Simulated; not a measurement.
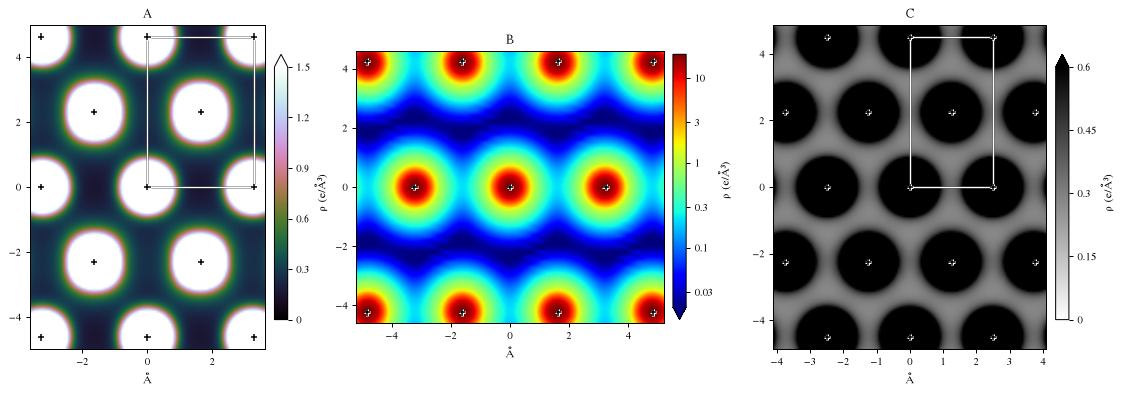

The valence pseudo-density of 3 systems, each on a plane through atoms (crosses mark nuclei in the plane).

Theory: DFT r2SCAN, scalar-relativistic, plane waves, PAW.

System 1: ZrOs, the (101̄) plane of the conventional cell. Space group Pm-3m; computed without spin polarisation.

System 2: I, the (011̄) plane of the conventional cell. Space group I4/mmm; a structure from a database of computed crystals, not necessarily the ambient phase; computed without spin polarisation.

System 3: MnFe, the (101) plane of the conventional cell. Space group P4/mmm; a structure from a database of computed crystals, not necessarily the ambient phase; spin-polarised.

```yaml
crystal:
  lattice:
    - [2.50161, 0.00000, 0.00000]
    - [0.00000, 2.50161, 0.00000]
    - [0.00000, 0.00000, 3.75413]
  atoms:
    - { symbol: Mn, position: [0.50000, 0.50000, 0.50000] }
    - { symbol: Fe, position: [0.00000, 0.00000, 0.00000] }
```

Q: Which map belongs to which system?

A: Panel A is system 1, ZrOs: the plane holds Zr and Os. Zr–Os (2.83 Å): ρ is about 0.33 e/Å³ halfway. Panel B is system 2, I: the plane holds I. I–I (3.23 Å): ρ is about 0.21 e/Å³ halfway. Panel C is system 3, MnFe: the plane holds Mn and Fe. Mn–Mn (2.50 Å): the density is about 0.35 e/Å³ at the midpoint.

Cost: 3 timed runs behind this (r2SCAN cell relaxation) took 77 s to 4.7 min of wall time each, on one thread of various Arm Neoverse processors. Launch command: `dft run input.yaml --threads 1 --pin off --max-ram 2560MiB --backend cpu --events-out ev --progress --plain --runs-dir out`. The hosts were shared, and the program was a development build.
